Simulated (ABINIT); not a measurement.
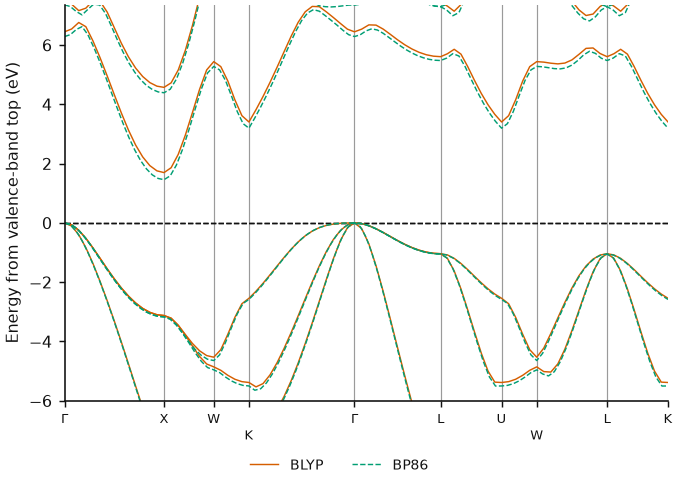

Band structures of zincblende SiC, space group F-43m, 2 atoms in the primitive cell (cubic a = 4.358 Å), by two methods on the same cell. Each is counted from its own valence-band top.

Q: What changes from one method to the other?

A: BLYP gives a gap of 1.70 eV along the path and BP86 gives a gap of 1.46 eV along the path.

Settings. BLYP: PseudoDojo NC SR PBE v0.4.1 standard, no spin polarisation, no spin-orbit coupling, 10×10×10 k mesh, 1116 eV cutoff, Fermi-Dirac smearing of 0.05 eV (ABINIT 10.8.3 (patched build)). BP86: PseudoDojo NC SR PBE v0.4.1 standard, no spin polarisation, no spin-orbit coupling, 10×10×10 k mesh, 1116 eV cutoff, Fermi-Dirac smearing of 0.05 eV (ABINIT 10.8.3 (patched build)).

The cell is at 10 GPa in BLYP and 5 GPa in BP86. The potentials were made for another functional. LDA, GGA and most meta-GGA functionals understate gaps.

Wall time of the runs with 2 atoms in the input: BLYP band structure, 49 s; BP86 band structure, 54 s. They ran on one thread of Arm Neoverse V1. Launch command: `abinit run.abi > log 2>&1`. The times give a sense of scale, and aren't a controlled comparison. The hosts were shared with other jobs.
